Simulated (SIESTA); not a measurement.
# Energy of TiTe2 along an even scaling of the cell

System: TiTe2 (P-3m1, 3 atoms in the cell).
Method: Kohn-Sham DFT of a periodic cell, PBE, PseudoDojo 0.4 standard, converted to PSML, no spin polarisation (SIESTA 5.4.2).

The 7 runs differ only in the geometry, by an even scaling of the cell at fixed fractional positions. The structure derives from an entry of the Crystallography Open Database.

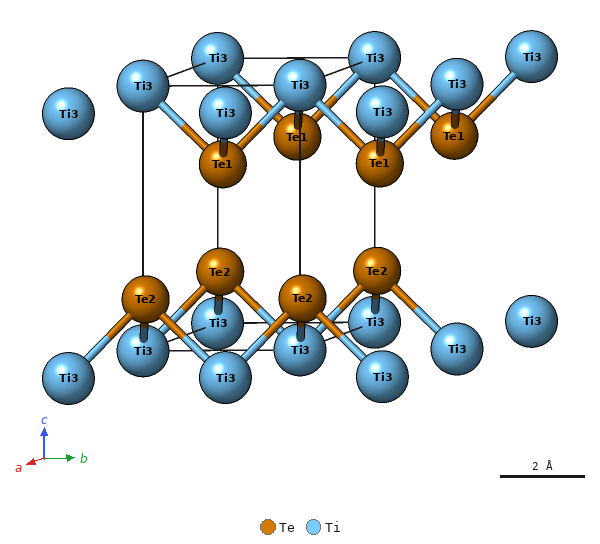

Figure 1. The structure of run 4 (ball-and-stick view of the cell of the calculation, repeated 2 × 2 × 1, seen at an oblique angle; atoms are numbered from 1 in the order of the input).

### Input file of run 4
```
SystemName                      TiTe2
SystemLabel                     TiTe2
NumberOfSpecies                 2
NumberOfAtoms                   3
%block ChemicalSpeciesLabel
  1  52 Te
  2  22 Ti
%endblock ChemicalSpeciesLabel

UseStructFile                   true

%block kgrid.MonkhorstPack
    8   0   0  0.0
    0   8   0  0.0
    0   0   4  0.0
%endblock kgrid.MonkhorstPack
XC.Functional                   GGA
XC.Authors                      PBE
PAO.BasisSize                   DZP
PAO.EnergyShift                 0.002 Ry
Mesh.Cutoff                     800 Ry
OccupationFunction              FD
ElectronicTemperature           0.05 eV
MaxSCFIterations                120
SCF.MustConverge                false
SCF.Mixer.Method                Pulay
SCF.Mixer.Weight                0.25
SCF.Mixer.History               8
SCF.DM.Tolerance                5.0e-05
SCF.H.Tolerance                 1.0e-03 eV
WriteForces                     true
Charge.Mulliken                 end
Charge.Hirshfeld                end
Charge.Voronoi                  end
SaveRho                         true
SaveElectrostaticPotential      true
```

### File TiTe2.STRUCT_IN of run 4
```
   3.7770000000     0.0000000000     0.0000000000
  -1.8885000000     3.2709779501     0.0000000000
   0.0000000000     0.0000000000     6.4980000000
3
1  52    0.3333333333     0.6666666667     0.7372000000
1  52    0.6666666667     0.3333333333     0.2628000000
2  22    0.0000000000     0.0000000000     0.0000000000
```

Command:
```bash
siesta TiTe2.fdf > TiTe2.out 2>&1
```

Run 5 has the same physical settings and fractional positions; its lattice vectors (Å) are:
```
   3.802014    0.000000    0.000000
  -1.901007    3.292641    0.000000
   0.000000    0.000000    6.541034
```

### Results, with one run withheld

| run | volume per atom (Å³) | free energy per atom, from the lowest run given (meV) | pressure (GPa) |
| --- | --- | --- | --- |
| 1 | 25.154 | 59.49 | 7.69 |
| 2 | 25.689 | 36.47 | 6.04 |
| 3 | 26.225 | 19.68 | 4.03 |
| 4 | 26.760 | 8.70 | 2.65 |
| 5 | 27.295 | ? | ? |
| 6 | 27.830 | 0.00 | −0.08 |
| 7 | 28.365 | 2.08 | −1.13 |

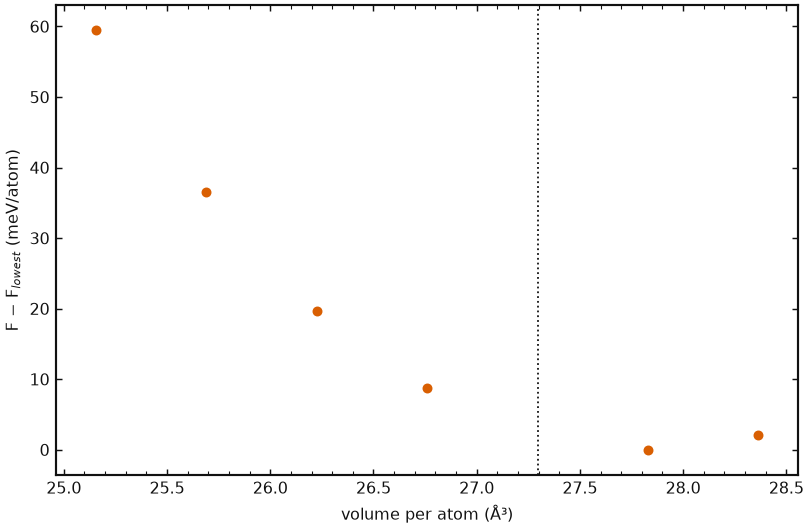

Figure 2. Free energy per atom of the runs given; the dotted line marks run 5.

What should run 5 give?

A cubic polynomial in V^(−2/3) (the Birch–Murnaghan form), fitted to the 6 runs given, misses them by at most 0.19 meV per atom. With x = V^(−2/3) − 0.11214 Å⁻², it reads F = 10.789 + 6602.1 x + 1.0395e+06 x² + 4.7504e+06 x³ (meV per atom). At run 5 it gives 2.16 meV per atom, and the run itself gives 1.95. The slope of the fit gives a pressure −dF/dV of 1.23 GPa there, and the run prints 1.32 GPa. The two needn't agree exactly: the fit is approximate, and the printed stress carries an error of its own. The fit has its minimum at 27.830 Å³ per atom, where V d²F/dV² gives 60.3 GPa. Cell shape and fractional positions are held, so this is the stiffness under even scaling; the relaxed bulk modulus wasn't computed and can be far lower in a crystal of layers, chains or molecules like this one.

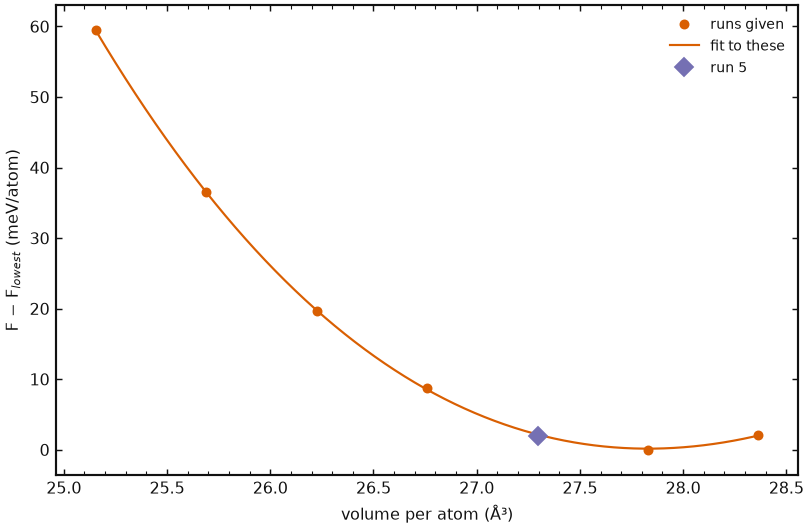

Figure 3. The fit and the withheld run.

### Some lines of the output (run 5)
```
[...]
outcell: Cell volume (Ang**3)        :     81.8850
stepf: Fermi-Dirac step function
siesta: Etot    =     -7321.926916
siesta: FreeEng =     -7321.935108
        iscf     Eharris(eV)        E_KS(eV)     FreeEng(eV)     dDmax    Ef(eV) dHmax(eV)
siesta: E_KS(eV) =            -7322.9626
siesta: E_KS - E_eggbox =     -7322.9626
siesta: Etot    =     -7322.962609
siesta: FreeEng =     -7322.973882
siesta:         Fermi =      -5.161399
siesta: Cell volume =         81.885024 Ang**3
    Orbital volume contribution        =           3.728124 eV
```

Notes: Points of doubt noted for this run: mulliken charges mean little with such far-reaching orbitals. With a small basis of atomic orbitals these values can differ much from converged plane-wave results.

Time and hardware: 7 timed runs behind this (PBE single point; inputs of 3 atoms) needed 66 to 81 s of wall time each (median 76 s), on one thread of Arm Neoverse V2. Launch command of the longest: `siesta < TiTe2.fdf > TiTe2.out 2>&1`. The hosts were shared, so the times are rough.
